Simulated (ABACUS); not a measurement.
Band-structure run of Ag₂S (part 1 of 2)

Ag₂S (Fm-3m, 3 atoms in the cell), computed with Kohn-Sham DFT of a periodic cell, rPW86PBE, GBRV ultrasoft 1.5 PBE, no spin polarisation (ABACUS 3.10.1).

The structure derives from a Materials Project entry.

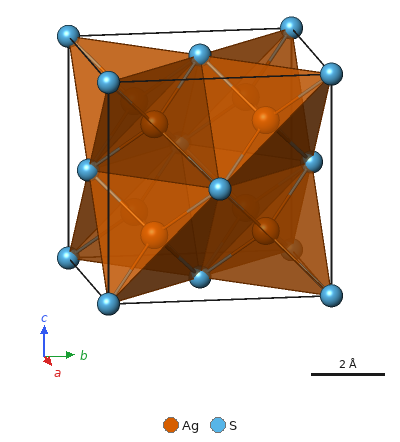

*The structure as given in the input (polyhedral view of the cell 4 times as large as that of the calculation, set on its symmetry axes, seen slightly off an axis; polyhedra are completed across the faces of the cell).*

## Key numbers

- outcome: converged
- space group (tolerance 0.01 Å): Fm-3m (225)
- electrons treated: 44
- free energy: −8381.1051 eV
- Fermi energy of the self-consistent step: 11.193 eV
- gap on the k-point mesh: none (metallic)
- pressure: 3.03 GPa
- largest force (length of the vector): under 0.001 eV/Å
- hardware: 4 threads of Intel Xeon (Sapphire Rapids), 16 GiB of memory available, shared host

## Input
```
INPUT_PARAMETERS
suffix              Ag2S
calculation         scf
basis_type          pw
pseudo_dir          ./
symmetry            1
dft_functional      GGA_X_RPW86+GGA_C_PBE
ecutwfc             40
pseudo_rcut         10
nspin               1
nbands              33
ks_solver           dav
smearing_method     fd
smearing_sigma      0.00367493
scf_thr             1e-08
scf_nmax            100
mixing_type         broyden
mixing_beta         0.7
cal_force           1
cal_stress          1
ecutrho             320
out_chg             1
kpar                4
```

## File STRU
```
ATOMIC_SPECIES
Ag 107.8682 ag_pbe_v1.4.uspp.F.UPF
S 32.0600 s_pbe_v1.4.uspp.F.UPF

LATTICE_CONSTANT
8.3487839371

LATTICE_VECTORS
0.0000000000 0.7071067812 0.7071067812
0.7071067812 0.0000000000 0.7071067812
0.7071067812 0.7071067812 0.0000000000

ATOMIC_POSITIONS
Cartesian

Ag
0.0
2
0.3535533906 0.3535533906 0.3535533906 1 1 1
1.0606601718 1.0606601718 1.0606601718 1 1 1

S
0.0
1
0.0000000000 0.0000000000 0.0000000000 1 1 1
```

## File KPT
```
K_POINTS
0
Gamma
6 6 6 0 0 0
```

Launched with:
```bash
OMP_NUM_THREADS=1 mpirun -np 4 abacus > log
```

## Log
```
ABACUS v3.10.1

               Atomic-orbital Based Ab-initio Computation at UStc

 ------------------------------------------------------------------------------------

 READING GENERAL INFORMATION
                           global_out_dir = OUT.Ag2S/
                           global_in_card = INPUT
                               pseudo_dir = ./
                              orbital_dir =
                                    DSIZE = 4
                                    GSIZE = 1

 READING UNITCELL INFORMATION
                                    ntype = 2
                  lattice constant (Bohr) = 8.34878
              lattice constant (Angstrom) = 4.41798

 READING ATOM TYPE 1
                               atom label = Ag
                      L=0, number of zeta = 1
                      L=1, number of zeta = 1
                      L=2, number of zeta = 1
             number of atom for this type = 2

 READING ATOM TYPE 2
                               atom label = S
                      L=0, number of zeta = 1
                      L=1, number of zeta = 1
                      L=2, number of zeta = 1
             number of atom for this type = 1

                        TOTAL ATOM NUMBER = 3
CARTESIAN COORDINATES ( UNIT =       8.348783937100 Bohr ).
    atom                   x                   y                   z     mag                  vx                  vy                  vz
tauc_Ag1            0.3535533906        0.3535533906        0.3535533906  0.0000        0.0000000000        0.0000000000        0.0000000000
tauc_Ag2            1.0606601718        1.0606601718        1.0606601718  0.0000        0.0000000000        0.0000000000        0.0000000000
tauc_S1            0.0000000000        0.0000000000        0.0000000000  0.0000        0.0000000000        0.0000000000        0.0000000000

                          Volume (Bohr^3) = 411.486
                             Volume (A^3) = 60.9758

 Lattice vectors: (Cartesian coordinate: in unit of a_0)
                   +0           +0.707107           +0.707107
            +0.707107                  +0           +0.707107
            +0.707107           +0.707107                  +0
 Reciprocal vectors: (Cartesian coordinate: in unit of 2 pi/a_0)
            -0.707107           +0.707107           +0.707107
            +0.707107           -0.707107           +0.707107
            +0.707107           +0.707107           -0.707107
 The esolver type has been set to : ksdft_pw

                PAO radial cut off (Bohr) = 10

 Read in pseudopotential file is ag_pbe_v1.4.uspp.F.UPF
                     pseudopotential type = US
          exchange-correlation functional = PBE
                 nonlocal core correction = 1
                        valence electrons = 19
                                     lmax = 2
                           number of zeta = 5
                     number of projectors = 6
                           L of projector = 0
                           L of projector = 0
                           L of projector = 1
                           L of projector = 1
                           L of projector = 2
                           L of projector = 2
 XC functional updated to : GGA_X_RPW86+GGA_C_PBE
          exchange-correlation functional = GGA_X_RPW86+GGA_C_PBE
                PAO radial cut off (Bohr) = 10

 Read in pseudopotential file is s_pbe_v1.4.uspp.F.UPF
                     pseudopotential type = US
          exchange-correlation functional = PBE
                 nonlocal core correction = 1
                        valence electrons = 6
                                     lmax = 2
                           number of zeta = 2
                     number of projectors = 6
                           L of projector = 0
                           L of projector = 0
                           L of projector = 1
                           L of projector = 1
                           L of projector = 2
                           L of projector = 2
 XC functional updated to : GGA_X_RPW86+GGA_C_PBE
          exchange-correlation functional = GGA_X_RPW86+GGA_C_PBE
     initial pseudo atomic orbital number = 30

 SETUP THE ELECTRONS NUMBER
            electron number of element Ag = 19
      total electron number of element Ag = 38
             electron number of element S = 6
       total electron number of element S = 6
            AUTOSET number of electrons:  = 44
                           occupied bands = 22
                                   NBANDS = 33
                                   NLOCAL = 27

%%%%%%%%%%%%%%%%%%%%%%%%%%%%%%%%%%%%%%%%%%%%%%%%%%%%%%%%%%%%%%%%%%%%%%%%%%%%%%%%%%%%%%%%%%%%%%%%%%%%%%%%%%
 Warning: the number of valence electrons in pseudopotential > 11 for Ag: [Kr] 4d10 5s1
 Pseudopotentials with additional electrons can yield (more) accurate outcomes, but may be less efficient.
 If you're confident that your chosen pseudopotential is appropriate, you can safely ignore this warning.
%%%%%%%%%%%%%%%%%%%%%%%%%%%%%%%%%%%%%%%%%%%%%%%%%%%%%%%%%%%%%%%%%%%%%%%%%%%%%%%%%%%%%%%%%%%%%%%%%%%%%%%%%%

 SETUP THE PLANE WAVE BASIS
 energy cutoff for charge/potential (unit:Ry) = 160
            fft grid for charge/potential = [ 36, 36, 36 ]
                        fft grid division = [ 1, 1, 1 ]
        big fft grid for charge/potential = [ 48, 48, 48 ]
                                     nbxx = 110592
                                     nrxx = 46656

 SETUP PLANE WAVES FOR CHARGE/POTENTIAL
                    number of plane waves = 14163
                         number of sticks = 769

 PARALLEL PW FOR CHARGE/POTENTIAL
     PROC   COLUMNS(POT)             PW
        1            769          14163
 --------------- sum -------------------
        1            769          14163
                            number of |g| = 191
                                  max |g| = 282
                                  min |g| = 0

 energy cutoff for dense charge/potential (unit:Ry) = 320
      fft grid for dense charge/potential = [ 48, 48, 48 ]
                                     nrxx = 110592

 SETUP PLANE WAVES FOR dense CHARGE/POTENTIAL
                    number of plane waves = 39693
                         number of sticks = 1531

 PARALLEL PW FOR dense CHARGE/POTENTIAL
     PROC   COLUMNS(POT)             PW
        1           1531          39693
 --------------- sum -------------------
        1           1531          39693
                            number of |g| = 379
                                  max |g| = 564
                                  min |g| = 0

----------- Double Check Mixing Parameters Begin ------------
mixing_type: broyden
mixing_beta: 0.7
mixing_gg0: 1
mixing_gg0_min: 0.1
mixing_ndim: 8
----------- Double Check Mixing Parameters End ------------

 LATTICE VECTORS: (CARTESIAN COORDINATE: IN UNIT OF A0)
                   +0           +0.707107           +0.707107
            +0.707107                  +0           +0.707107
            +0.707107           +0.707107                  +0
                       right hand lattice = 1
                                   NORM_A = 1
                                   NORM_B = 1
                                   NORM_C = 1
                           ALPHA (DEGREE) = 60
                           BETA  (DEGREE) = 60
                           GAMMA (DEGREE) = 60

 The lattice vectors have been changed (STRU_SIMPLE.cif)

(for optimal symmetric configuration:)
                             BRAVAIS TYPE = 3
                     BRAVAIS LATTICE NAME = 03. Cubic F (face-centered)
                                    ibrav = 3
                                    IBRAV = 3
                                  BRAVAIS = FACE CENTERED CUBIC
                       LATTICE CONSTANT A = 1.41421
Original cell was already a primitive cell.
                        ROTATION MATRICES = 48
              PURE POINT GROUP OPERATIONS = 48
                   SPACE GROUP OPERATIONS = 48
                              POINT GROUP = O_h
               POINT GROUP IN SPACE GROUP = O_h

 SETUP K-POINTS
                                    nspin = 1
                   Input type of k points = Monkhorst-Pack(Gamma)
                                   nkstot = 216
                       right hand lattice = 1
(for reciprocal lattice: )
                             BRAVAIS TYPE = 2
                     BRAVAIS LATTICE NAME = 02. Cubic I (body-centered)
                                    ibrav = 2
                       right hand lattice = 1
(for k-lattice: )
                             BRAVAIS TYPE = 2
                     BRAVAIS LATTICE NAME = 02. Cubic I (body-centered)
                                    ibrav = 2
                       right hand lattice = 1
                        ROTATION MATRICES = 48
                               nkstot_ibz = 16
K-POINTS REDUCTION ACCORDING TO SYMMETRY
     IBZ    DIRECT_X    DIRECT_Y    DIRECT_Z  WEIGHT  ibz2bz
       1  0.00000000  0.00000000  0.00000000  0.0046       0
       2  0.16666667  0.16666667  0.16666667  0.0370       1
       3  0.33333333  0.33333333  0.33333333  0.0370       2
       4  0.50000000  0.50000000  0.50000000  0.0185       3
       5  0.16666667  0.16666667  0.00000000  0.0278       7
       6  0.33333333  0.33333333  0.16666667  0.1111       8
       7  0.50000000  0.50000000  0.33333333  0.1111       9
       8  0.50000000  0.33333333  0.33333333  0.1111      10
       9  0.33333333  0.16666667  0.16666667  0.0556      11
      10  0.33333333  0.33333333  0.00000000  0.0278      14
      11  0.50000000  0.50000000  0.16666667  0.1111      15
      12 -0.33333333  0.33333333  0.33333333  0.0556      16
      13  0.50000000  0.50000000  0.00000000  0.0139      21
      14  0.50000000  0.33333333  0.16666667  0.1111      51
      15  0.50000000  0.33333333 -0.33333333  0.1111      52
      16  0.50000000  0.33333333 -0.16666667  0.0556      58

                               nkstot now = 16
[... K-POINTS DIRECT COORDINATES: 16 rows ...]

           k-point number in this process = 4
       minimum distributed K point number = 4
[... stars of the k points ...]

[... K-POINTS CARTESIAN COORDINATES: 4 rows ...]

[... K-POINTS DIRECT COORDINATES: 4 rows ...]

 SETUP PLANE WAVES FOR WAVE FUNCTIONS
     energy cutoff for wavefunc (unit:Ry) = 40
              fft grid for wave functions = [ 36, 36, 36 ]
                    number of plane waves = 2109
                         number of sticks = 211

 PARALLEL PW FOR WAVE FUNCTIONS
     PROC   COLUMNS(POT)             PW
        1            211           2109
 --------------- sum -------------------
        1            211           2109

 SETUP NONLOCAL PSEUDOPOTENTIALS IN PLANE WAVE BASIS
 Ag non-local projectors:
 projector 1 L=0
 projector 2 L=0
 projector 3 L=1
 projector 4 L=1
 projector 5 L=2
 projector 6 L=2
 S non-local projectors:
 projector 1 L=0
 projector 2 L=0
 projector 3 L=1
 projector 4 L=1
 projector 5 L=2
 projector 6 L=2
      TOTAL NUMBER OF NONLOCAL PROJECTORS = 54

 Init Non-Local PseudoPotential table :
 Init Non-Local-Pseudopotential done.

                                     npwx = 1807

 Make real space PAO into reciprocal space.
       max mesh points in Pseudopotential = 767
     dq(describe PAO in reciprocal space) = 0.01
                                    max q = 763

 number of pseudo atomic orbitals for Ag is 5
WARNING: norm of atomic wavefunction # 4 of atomic type Ag is 0.999954, renormalized
WARNING: norm of atomic wavefunction # 5 of atomic type Ag is 0.996658, renormalized

 number of pseudo atomic orbitals for S is 2
WARNING: norm of atomic wavefunction # 2 of atomic type S is 0.999995, renormalized

 -------------------------------------------
 SELF-CONSISTENT
 -------------------------------------------
                                 init_chg = atomic

 PW ALGORITHM --------------- ION=   1  ELEC=   1--------------------------------

 Density error is 2.92054123291
                          Error Threshold = 0.01
----------------------------------------------------------
     Energy           Rydberg                 eV
----------------------------------------------------------
 E_KohnSham     -614.3800725699      -8359.0697246046
 E_Harris       -655.6062963529      -8919.9812750763
 E_Fermi        0.9472471829         12.8879591015
----------------------------------------------------------

 PW ALGORITHM --------------- ION=   1  ELEC=   2--------------------------------

 Density error is 2.77526267537
                          Error Threshold = 0.00663759371115
----------------------------------------------------------
     Energy           Rydberg                 eV
```
